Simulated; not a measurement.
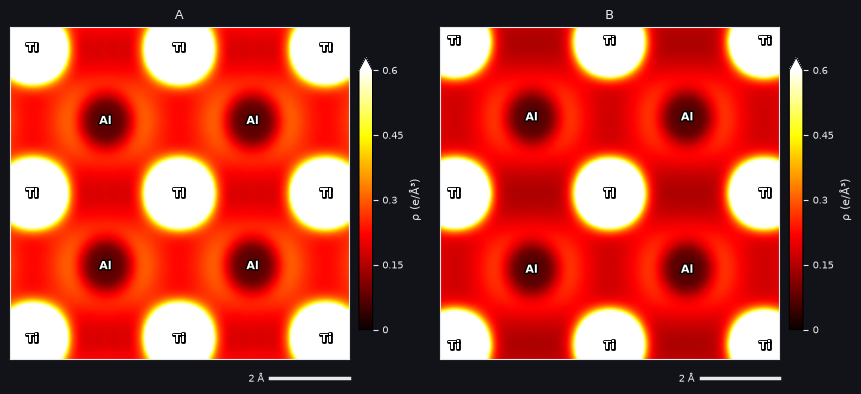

TiAl. The valence pseudo-density of two cells that differ in size and shape, on the (110) plane of each (indices in the axes of the calculation cell), at one length scale and on one colour scale: B has 15.0 Å³ an atom and A 12.9.

Method: DFT PBE, scalar-relativistic, plane waves, PAW.

Core electrons are frozen (PAW), and the valence fields are smoothed inside the atomic spheres.

The larger cell:

```yaml
crystal:
  lattice:
    - [2.75206, 0.00000, 0.00000]
    - [0.00000, 2.75206, 0.00000]
    - [0.00000, 0.00000, 3.97376]
  atoms:
    - { symbol: Ti, position: [0.50000, 0.50000, 0.50000] }
    - { symbol: Al, position: [0.00000, 0.00000, 0.00000] }
```

The smaller cell: a = 2.622 Å, b = 2.622 Å, c = 3.759 Å, α = 90.00°, β = 90.00°, γ = 90.00°.

### What does the compression do to the bonding and the properties?

From the larger cell to the smaller, Ti–Al goes from 2.78 to 2.64 Å, and the density at its midpoint from 0.22 to 0.26 e/Å³; the pressure goes from 10 to 40 GPa.

Of two timed runs behind this (inputs of 2 atoms), the shorter took 16 s of wall time and the longer 34 s, on one thread of Intel Xeon at 2.7 GHz. The hosts were shared, so the times are rough. The program was a development build.
